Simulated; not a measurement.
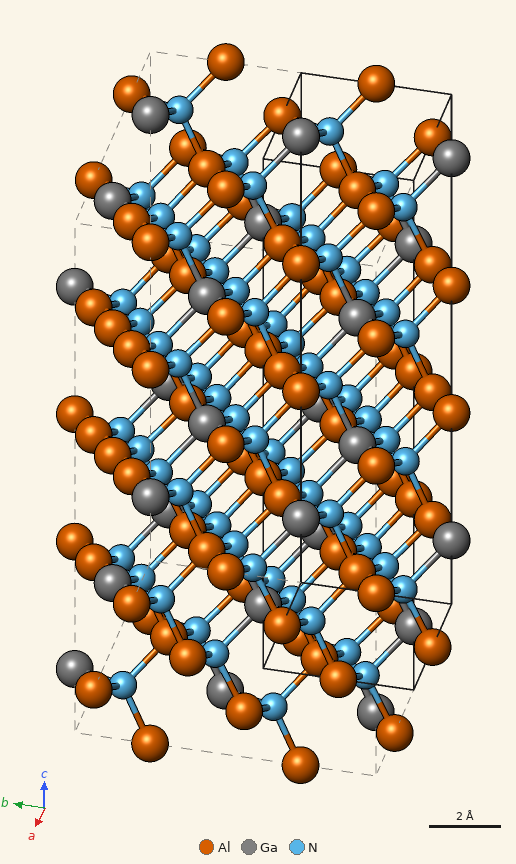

A ball-and-stick rendering, viewed from a general direction. The conventional unit cell (solid box) is repeated to 2×2×1 cells.

Edges and angles: a = 4.40 Å, b = 4.40 Å, c = 17.60 Å, α = 90.00°, β = 90.00°, γ = 90.00°.

Bond cut-offs: Al–N up to 2.38 Å, Ga–N up to 2.45 Å (cut-off distances).

The composition is Al3GaN4.

**Which Bravais lattice does it have?**

Body-centred tetragonal.

**How many neighbours does Ga have, and of what kind?**

Each Ga has four N in a tetrahedral arrangement at about 1.9 Å.

**What are the neighbours of Al?**

Each Al has four N in a tetrahedral arrangement at about 1.9 Å.

**Is the bonded network molecular, chain-like, layered or three-dimensional?**

The bonds build a three-dimensional framework.

It goes back to a structure listed in the Materials Project. The cell was then strained or its atoms displaced on purpose. The program was used for an electronic-structure calculation on it.

The r2SCAN single point behind this (16 atoms in its input) took 26 s of wall time on 2 threads of Arm Neoverse V2, with a peak memory of 0.82 GiB. The host was shared with other jobs. The program was a development build.
